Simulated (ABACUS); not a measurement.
## Single-point calculation of Ge (part 2 of 2)

Ge (P-1, 2 atoms in the cell); Kohn-Sham DFT of a periodic cell, PBE, PseudoDojo NC SR 0.4.1 PBE standard, no spin polarisation (ABACUS 3.10.1); cutoff 1074.85 eV, 11×11×11 k-mesh, fermi-dirac of 0.05 eV. The structure derives from a Materials Project entry. It belongs to a series of runs on one base structure; here: atoms moved at random by about 0.05 A.

Log, continued:
```
----------------------------------------------------------
     Energy           Rydberg                 eV
----------------------------------------------------------
 E_KohnSham     -357.2508600549      -4860.6473121479
 E_Harris       -357.3253288523      -4861.6605121148
 E_Fermi        0.9113379947         12.3993895315
----------------------------------------------------------

 PW ALGORITHM --------------- ION=   1  ELEC=   3--------------------------------

 Density error is 5.40117788084e-05
                          Error Threshold = 2.11061094573e-06
----------------------------------------------------------
     Energy           Rydberg                 eV
----------------------------------------------------------
 E_KohnSham     -357.2509470370      -4860.6484955997
 E_Harris       -357.2054189504      -4860.0290542027
 E_Fermi        0.9110324550         12.3952324511
----------------------------------------------------------

 PW ALGORITHM --------------- ION=   1  ELEC=   4--------------------------------

 Density error is 8.58537234908e-06
                          Error Threshold = 1.9289921003e-07
----------------------------------------------------------
     Energy           Rydberg                 eV
----------------------------------------------------------
 E_KohnSham     -357.2509536042      -4860.6485849508
 E_Harris       -357.2742635819      -4860.9657334679
 E_Fermi        0.9112803265         12.3986049154
----------------------------------------------------------

 PW ALGORITHM --------------- ION=   1  ELEC=   5--------------------------------

 Density error is 4.38927703026e-07
                          Error Threshold = 3.06620441038e-08
----------------------------------------------------------
     Energy           Rydberg                 eV
----------------------------------------------------------
 E_KohnSham     -357.2509548414      -4860.6486017841
 E_Harris       -357.2567315477      -4860.7271979055
 E_Fermi        0.9112379059         12.3980277539
----------------------------------------------------------

 PW ALGORITHM --------------- ION=   1  ELEC=   6--------------------------------

 Density error is 2.07964052462e-08
                          Error Threshold = 1.56759893938e-09
----------------------------------------------------------
     Energy           Rydberg                 eV
----------------------------------------------------------
 E_KohnSham     -357.2509549725      -4860.6486035678
 E_Harris       -357.2492735560      -4860.6257267230
 E_Fermi        0.9112279857         12.3978927820
----------------------------------------------------------

 PW ALGORITHM --------------- ION=   1  ELEC=   7--------------------------------

 Density error is 2.30679344618e-10
                          Error Threshold = 7.42728758792e-11
----------------------------------------------------------
     Energy           Rydberg                 eV
----------------------------------------------------------
 E_KohnSham     -357.2509549761      -4860.6486036163
 E_KS(sigma->0) -357.2506701404      -4860.6447282275
 E_Harris       -357.2508886153      -4860.6477007310
 E_band         -13.9360223355       -189.6093112176
 E_one_elec     -136.1224502756      -1852.0409494697
 E_Hartree      90.2178379160        1227.4766568979
 E_xc           -87.3073467714       -1187.8773933534
 E_Ewald        -224.0384261736      -3048.1991669134
 E_entropy(-TS) -0.0005696714        -0.0077507777
 E_descf        0.0000000000         0.0000000000
 E_exx          0.0000000000         0.0000000000
 E_Fermi        0.9112399811         12.3980559885
----------------------------------------------------------

 charge density convergence is achieved
 final etot is -4860.6486036 eV
 EFERMI = 12.398055989 eV

 STATE ENERGY(eV) AND OCCUPATIONS    NSPIN == 1
 1/167 kpoint (Cartesian) = 0.0000 0.0000 0.0000 (2979 pws)
       1       -12.4201     0.00150263
       2       -12.3743     0.00150263
       3       -12.3473     0.00150263
       4       -12.3424     0.00150263
       5       -12.2429     0.00150263
       6       -12.2358     0.00150263
       7       -12.2345     0.00150263
       8       -12.2298     0.00150263
       9       -12.1730     0.00150263
      10       -12.1032     0.00150263
      11      -0.932249     0.00150263
      12        8.31536     0.00150263
      13        10.0248     0.00150263
      14        10.0586     0.00150263
      15        15.6385    1.07270e-31
      16        19.9651    2.82043e-69
      17        20.0370    6.69942e-70
      18        20.5273    3.68884e-74

 2/167 kpoint (Cartesian) = 0.0000 0.017656 0.032528 (2990 pws)
       1       -12.4170     0.00300526
       2       -12.3637     0.00300526
       3       -12.3432     0.00300526
       4       -12.3293     0.00300526
       5       -12.2483     0.00300526
       6       -12.2462     0.00300526
       7       -12.2330     0.00300526
       8       -12.2318     0.00300526
       9       -12.1748     0.00300526
      10       -12.1064     0.00300526
      11      -0.730526     0.00300526
      12        8.02537     0.00300526
      13        10.0222     0.00300526
      14        10.7241     0.00300526
      15        16.0140    1.17426e-34
      16        18.6546    1.36098e-57
      17        19.1122    1.44283e-61
      18        19.6519    2.96435e-66

 3/167 kpoint (Cartesian) = 0.0000 0.035311 0.065055 (2986 pws)
       1       -12.4079     0.00300526
       2       -12.3381     0.00300526
       3       -12.3323     0.00300526
       4       -12.3011     0.00300526
       5       -12.2659     0.00300526
       6       -12.2507     0.00300526
       7       -12.2405     0.00300526
       8       -12.2377     0.00300526
       9       -12.1797     0.00300526
      10       -12.1146     0.00300526
      11      -0.126059     0.00300526
      12        7.70567     0.00300526
      13        10.0685     0.00300526
      14        12.1294     0.00299138
      15        15.7183    4.35055e-32
      16        16.6411    4.20213e-40
      17        17.0138    2.43344e-43
      18        18.4291    1.23740e-55

 4/167 kpoint (Cartesian) = 0.0000 0.052967 0.097583 (2981 pws)
       1       -12.3960     0.00300526
       2       -12.3202     0.00300526
       3       -12.3166     0.00300526
       4       -12.2918     0.00300526
       5       -12.2845     0.00300526
       6       -12.2504     0.00300526
       7       -12.2419     0.00300526
       8       -12.2215     0.00300526
       9       -12.1870     0.00300526
      10       -12.1253     0.00300526
      11       0.875723     0.00300526
      12        7.64985     0.00300526
      13        10.2553     0.00300526
      14        12.4852    0.000447292
      15        13.7582    4.61058e-15
      16        14.6662    5.98279e-23
      17        17.2590    1.80309e-45
      18        17.5148    1.08182e-47

 5/167 kpoint (Cartesian) = 0.0000 0.070623 0.13011 (2973 pws)
       1       -12.3863     0.00300526
       2       -12.3192     0.00300526
       3       -12.3137     0.00300526
       4       -12.3052     0.00300526
       5       -12.2877     0.00300526
       6       -12.2609     0.00300526
       7       -12.2139     0.00300526
       8       -12.1953     0.00300526
       9       -12.1866     0.00300526
      10       -12.1356     0.00300526
      11        2.24904     0.00300526
      12        7.66890     0.00300526
      13        10.0397     0.00300526
      14        10.6063     0.00300526
      15        12.2227     0.00291786
      16        15.7888    1.06158e-32
      17        16.0476    6.00688e-35
      18        16.9818    4.61113e-43

 6/167 kpoint (Cartesian) = 0.0000 0.088279 0.16264 (2944 pws)
       1       -12.3804     0.00300526
       2       -12.3294     0.00300526
       3       -12.3261     0.00300526
       4       -12.3027     0.00300526
       5       -12.2803     0.00300526
       6       -12.2673     0.00300526
       7       -12.2020     0.00300526
       8       -12.1855     0.00300526
       9       -12.1725     0.00300526
      10       -12.1397     0.00300526
      11        3.83202     0.00300526
      12        6.56729     0.00300526
      13        9.50020     0.00300526
      14        10.7128     0.00300526
      15        10.9617     0.00300526
      16        15.0228    4.78315e-26
      17        16.0393    7.08743e-35
      18        17.7070    2.31880e-49

[... levels at 161 further k points ...]

------------------------------------------------------------------------------------------
 TOTAL-FORCE (eV/Angstrom)
------------------------------------------------------------------------------------------
                       Ge1         0.1672787012         0.1074647471         0.0205733977
                       Ge2        -0.1672787012        -0.1074647471        -0.0205733977
------------------------------------------------------------------------------------------

----------------------------------------------------------------
 TOTAL-STRESS (KBAR)
----------------------------------------------------------------
        38.9221576166        -0.2758751556         3.3748339548
        -0.2758751556        30.5794124845        -2.1632883476
         3.3748339548        -2.1632883476        30.7245812660
----------------------------------------------------------------
 TOTAL-PRESSURE: 33.408717 KBAR

 --------------------------------------------
 !FINAL_ETOT_IS -4860.6486036163159952 eV
 --------------------------------------------
```

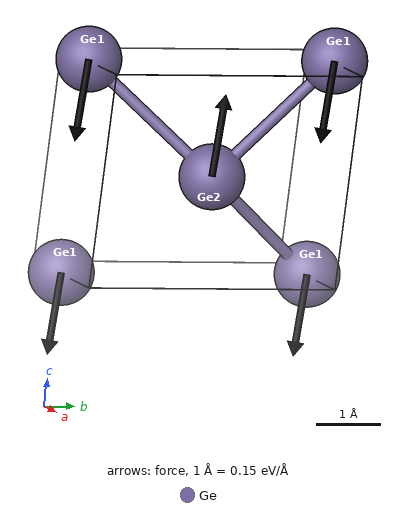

*Forces on the atoms as black arrows (ball-and-stick view of the cell of the calculation, set on other vectors, seen slightly off an axis; atoms are numbered from 1 in the order of the input).*

The largest act on Ge1, Ge2 (0.20 eV/Å). The geometry is not a stationary point of this energy.

This output came from the following input.

Input file:
```
INPUT_PARAMETERS
suffix              Ge
calculation         scf
basis_type          pw
pseudo_dir          ./
symmetry            1
dft_functional      pbe
ecutwfc             79
pseudo_rcut         10
nspin               1
nbands              18
ks_solver           dav
smearing_method     fd
smearing_sigma      0.00367493
scf_thr             1e-08
scf_nmax            100
mixing_type         broyden
mixing_beta         0.7
cal_force           1
cal_stress          1
kpar                4
```

File STRU:
```
ATOMIC_SPECIES
Ge 72.6300 Ge.upf

LATTICE_CONSTANT
1.8897261246

LATTICE_VECTORS
-2.5744897190 2.5744897190 1.3974126432
2.5744897190 -2.5744897190 1.3974126432
2.5744897190 2.5744897190 -1.3974126432

ATOMIC_POSITIONS
Direct

Ge
0.0
2
0.4789340000 0.4743510000 -0.0067190000 1 1 1
0.2450430000 0.7425210000 0.5069130000 1 1 1
```

File KPT:
```
K_POINTS
0
Gamma
11 11 11 0 0 0
```

Launch command:
```bash
OMP_NUM_THREADS=1 mpirun -np 4 abacus > log
```

Key numbers:

- outcome: converged
- space group (tolerance 0.01 Å): P-1 (2)
- electrons treated: 28
- free energy: −4860.6486 eV
- Fermi energy: 12.398 eV
- gap on the k-point mesh: none (metallic)
- pressure: 3.34 GPa
- largest force (length of the vector): 0.200 eV/Å
- hardware: 4 threads of Intel Xeon (Sapphire Rapids), 16 GiB of memory available, shared host
